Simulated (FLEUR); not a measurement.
# Energy of LaS along an even scaling of the cell

System: LaS (Fm-3m, 2 atoms in the cell).
Method: Kohn-Sham DFT of a periodic cell, AM05, all-electron, no spin polarisation (FLEUR MaX-R8.1 (later development tree)).

The 5 runs differ only in the geometry, by an even scaling of the cell at fixed fractional positions. The structure derives from an entry of the Crystallography Open Database.

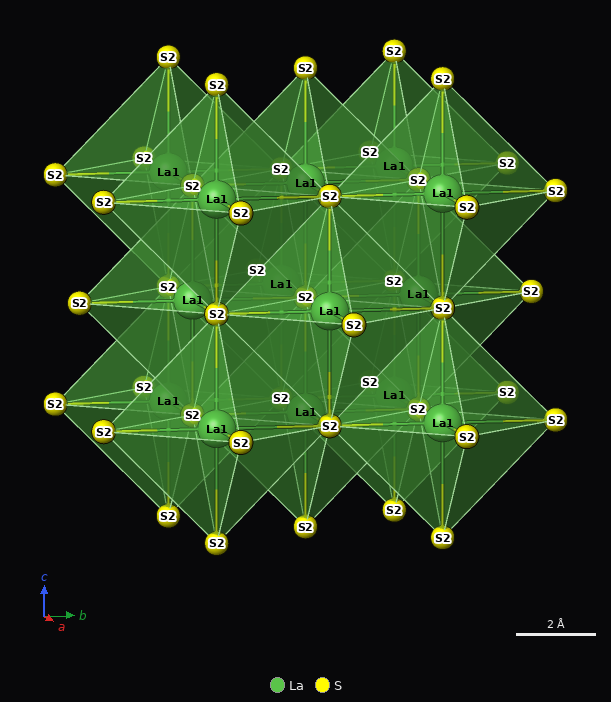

Figure 1. The structure of run 3 (polyhedral view of the cell 4 times as large as that of the calculation, set on its symmetry axes, seen slightly off an axis; polyhedra are completed across the faces of the cell; atoms are numbered from 1 in the order of the input).

**Input of run 3**
```
<?xml version="1.0" encoding="UTF-8" standalone="no"?>
<fleurInput fleurInputVersion="0.39">
   <comment>
      LaS                                                                                                 
   </comment>
   <calculationSetup>
      <cutoffs Kmax="4.6" Gmax="14.3" GmaxXC="14.3" numbands="0"/>
      <scfLoop itmax="60" minDistance="0.00001" maxIterBroyd="15" imix="Anderson" alpha="0.05" precondParam="0.0" spinf="2.0" sdNocoIR="T"/>
      <coreElectrons ctail="T" frcor="F" kcrel="0" coretail_lmax="0"/>
      <xcFunctional name="LibXC" relativisticCorrections="F">
         <LibXCName exchange="gga_x_am05" correlation="gga_c_am05"/>
      </xcFunctional>
      <magnetism jspins="1"/>
      <soc l_soc="F" theta="0.0" phi="0.0" spav="F"/>
      <expertModes spex="0" secvar="F"/>
      <geometryOptimization l_f="F" forcealpha="1.0" forcemix="BFGS" epsdisp="0.00001" epsforce="0.00001"/>
      <ldaU l_linMix="F" mixParam="0.05" spinf="1.0"/>
   </calculationSetup>
   <cell>
      <bzIntegration valenceElectrons="17.0" mode="hist" fermiSmearingEnergy="0.00183747">
         <kPointListSelection listName="default-1"/>
         <!-- k-points included here -->
         <xi:include xmlns:xi="http://www.w3.org/2001/XInclude" href="kpts.xml"> </xi:include>
      </bzIntegration>
      <!-- symmetry operations included here -->
      <xi:include xmlns:xi="http://www.w3.org/2001/XInclude" href="sym.xml"> </xi:include>
      <bulkLattice scale="1.0000000000">
         <bravaisMatrix>
            <row-1>    0.0000000000000000     5.5312283667041999     5.5312283667041999</row-1>
            <row-2>    5.5312283667041999     0.0000000000000000     5.5312283667041999</row-2>
            <row-3>    5.5312283667041999     5.5312283667041999     0.0000000000000000</row-3>
         </bravaisMatrix>
      </bulkLattice>
   </cell>
   <atomSpecies>
      <species name="Lanthanum (La)" element="La" atomicNumber="57">
         <mtSphere radius="2.66" gridPoints="879" logIncrement="0.015"/>
         <atomicCutoffs lmax="11" lnonsphr="8"/>
         <electronConfig flipSpins="F">
            <coreConfig>(1s1/2) (2s1/2) (2p1/2) (2p3/2) (3s1/2) (3p1/2) (3p3/2) (4s1/2) (3d3/2) (3d5/2) (4p1/2) (4p3/2) (4d3/2) (4d5/2)</coreConfig>
            <valenceConfig>(5s1/2) (5p1/2) (5p3/2) (6s1/2) (5d3/2) (5d5/2)</valenceConfig>
            <stateOccupation state="(5d3/2)" spinUp="0.200000" spinDown="0.200000"/>
            <stateOccupation state="(5d5/2)" spinUp="0.300000" spinDown="0.300000"/>
         </electronConfig>
         <energyParameters s="6" p="5" d="5" f="4"/>
         <lo type="SCLO" l="0" n="5" eDeriv="0"/>
         <lo type="HELO" l="1" n="6" eDeriv="0"/>
         <lo type="HELO" l="1" n="6" eDeriv="1"/>
         <lo type="SCLO" l="2" n="5" eDeriv="2"/>
         <lo type="SCLO" l="3" n="4" eDeriv="2"/>
      </species>
      <species name="Sulfur (S)" element="S" atomicNumber="16">
         <mtSphere radius="2.13" gridPoints="727" logIncrement="0.016"/>
         <atomicCutoffs lmax="9" lnonsphr="7"/>
         <electronConfig flipSpins="F">
            <coreConfig>(1s1/2) (2s1/2) (2p1/2) (2p3/2)</coreConfig>
            <valenceConfig>(3s1/2) (3p1/2) (3p3/2)</valenceConfig>
            <stateOccupation state="(3p1/2)" spinUp="0.666667" spinDown="0.666667"/>
            <stateOccupation state="(3p3/2)" spinUp="1.333333" spinDown="1.333333"/>
         </electronConfig>
         <energyParameters s="3" p="3" d="3" f="4"/>
         <lo type="SCLO" l="0" n="3" eDeriv="2"/>
         <lo type="SCLO" l="1" n="3" eDeriv="2"/>
         <lo type="SCLO" l="2" n="3" eDeriv="2"/>
         <lo type="SCLO" l="3" n="4" eDeriv="2"/>
      </species>
   </atomSpecies>
   <atomGroups>
      <atomGroup species="Lanthanum (La)">
         <relPos label="                   1">.0000000000 .0000000000 .0000000000</relPos>
         <force calculate="T" relaxXYZ="TTT"/>
      </atomGroup>
      <atomGroup species="Sulfur (S)">
         <relPos label="                   2">1.000/2.000 1.000/2.000 1.000/2.000</relPos>
         <force calculate="T" relaxXYZ="TTT"/>
      </atomGroup>
   </atomGroups>
   <output dos="F" band="F" slice="F">
      <checks vchk="F" cdinf="F"/>
      <bandDOS minEnergy="-.5*Htr" maxEnergy="0.5*Htr" sigma="0.015" storeEVData="T"/>
      <vacuumDOS vacdos="F" integ="F" star="F" nstars="0" locx1="0.0" locy1="0.0" locx2="0.0" locy2="0.0" nstm="0" tworkf="0.0"/>
      <unfoldingBand unfoldBand="F" supercellX="1" supercellY="1" supercellZ="1"/>
      <plotting iplot="0" polar="F">
         <plot TwoD="T" vec1="  1.0  0.0  0.0" vec2="  0.0  1.0  0.0" vec3="  0.0  0.0  1.0" zero="  0.0  0.0  0.0" file="plot"/>
      </plotting>
      <chargeDensitySlicing numkpt="0" minEigenval="0.0" maxEigenval="0.0" nnne="0" pallst="F"/>
      <specialOutput eonly="F"/>
      <moessbauerParams electricFieldGradient="T" isomerShift="T" coreHyperfine="T" valenceHyperfine="T"/>
      <magneticCircularDichroism mcd="F" energyLo="-10.0" energyUp="0.0"/>
   </output>
  <!-- We include the file relax.xml here to enable relaxations (see documentation) -->
  <xi:include xmlns:xi="http://www.w3.org/2001/XInclude" href="relax.xml"> <xi:fallback/> </xi:include>
</fleurInput>
```

Command:
```bash
inpgen -f crystal.txt -profile fastHighL; fleur_MPI
```

Run 2 has the same physical settings and fractional positions; its lattice vectors (Å) are:
```
   0.000000    2.887441    2.887441
   2.887441    0.000000    2.887441
   2.887441    2.887441    0.000000
```

**Results, with one run withheld**

```tsv
run	volume per atom (Å³)	free energy per atom, from the lowest run given (meV)
1	23.572	8.88
2	24.074	?
3	25.077	0.00
4	26.080	20.15
5	26.581	36.18
```

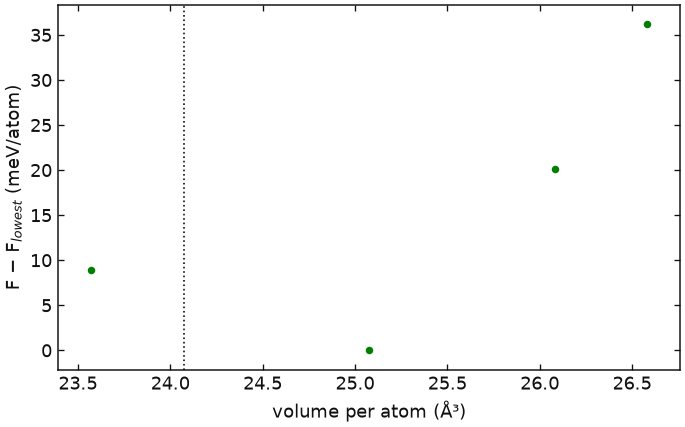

Figure 2. Free energy per atom of the runs given; the dotted line marks run 2.

What should run 2 give?

A quadratic polynomial in V^(−2/3) (the Birch–Murnaghan form), fitted to the 4 runs given, misses them by at most 0.14 meV per atom. With x = V^(−2/3) − 0.11609 Å⁻², it reads F = 2.6562 − 4764.4 x + 1.0606e+06 x² (meV per atom). At run 2 it gives 0.04 meV per atom, and the run itself gives 0.07. The fit has its minimum at 24.565 Å³ per atom, where V d²F/dV² gives 86.1 GPa: the bulk modulus at this level, since symmetry fixes the shape and the positions.

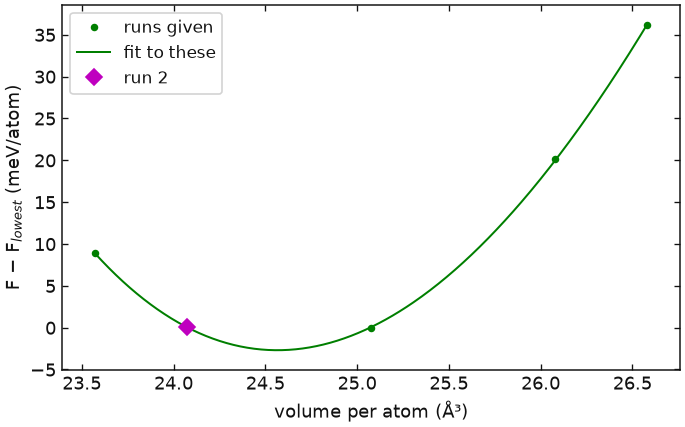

Figure 3. The fit and the withheld run.

**Output (run 2)**
```
Welcome to FLEUR        (www.flapw.de)
      MaX-Release 8.1          (www.max-centre.eu)
 func_ids         135         120         135         120
The functional 'Armiento & Mattsson 05' is an exchange functional, it belongs to the 'GGA' family and is defined in the reference(s):
[1] R. Armiento and A. E. Mattsson.,  Phys. Rev. B 72, 085108 (2005)
[2] A. E. Mattsson, R. Armiento, J. Paier, G. Kresse, J. M. Wills, and T. R. Mattsson.,  J. Chem. Phys. 128, 084714 (2008)
The functional 'Armiento & Mattsson 05' is a correlation functional, it belongs to the 'GGA' family and is defined in the reference(s):
[1] R. Armiento and A. E. Mattsson.,  Phys. Rev. B 72, 085108 (2005)
[2] A. E. Mattsson, R. Armiento, J. Paier, G. Kresse, J. M. Wills, and T. R. Mattsson.,  J. Chem. Phys. 128, 084714 (2008)
 Using same functional for VXC and EXC

 ========== k-point set info ==========
 Selected k-point list: default-1
 k-point list type: mesh
 8 x 8 x 8
 Number of k points: 29

 ------------Calculation Setup---------------------------
 Number of MPI-tasks      :            1
 Number of PE/node        :            1
 Number of OMP-threads    :            1
 Most efficient MPI parallelization for:
           1          29
 Additional eigenvalue parallelization possible
 Number of basis functions:          614
 Approximate size of matrices (H+S) per k-point:         0.006 GB
 --------------------------------------------------------

 Iteration:     1   Distance:       5.43620746 me/bohr^3

 Iteration:     2   Distance:       5.06400853 me/bohr^3

 Iteration:     3   Distance:       2.48725524 me/bohr^3

 Iteration:     4   Distance:       0.82640751 me/bohr^3

 Iteration:     5   Distance:       0.76066572 me/bohr^3

 Iteration:     6   Distance:       0.24628852 me/bohr^3

 Iteration:     7   Distance:       0.14615496 me/bohr^3

 Iteration:     8   Distance:       0.01493748 me/bohr^3

 Iteration:     9   Distance:       0.01339330 me/bohr^3

 Iteration:    10   Distance:       0.00210425 me/bohr^3

 Iteration:    11   Distance:       0.00204530 me/bohr^3

 Iteration:    12   Distance:       0.00037069 me/bohr^3

 Iteration:    13   Distance:       0.00024692 me/bohr^3

 Iteration:    14   Distance:       0.00002453 me/bohr^3

 Iteration:    15   Distance:       0.00001314 me/bohr^3

 Iteration:    16   Distance:       0.00001187 me/bohr^3

 Iteration:    17   Distance:       0.00000552 me/bohr^3

 ********************************************************************
 Run finished successfully
 Stop message:
   all done
 ********************************************************************
```

Notes: The cell holds an odd number of electrons but the run has no spin polarisation, so it comes out as a metal.

Timing: 5 timed runs behind this (AM05 equation of state; inputs of 2 atoms) took 64 s to 2.1 min of wall time each (median 70 s), on one thread of Arm Neoverse V1. The hosts were shared with other jobs.
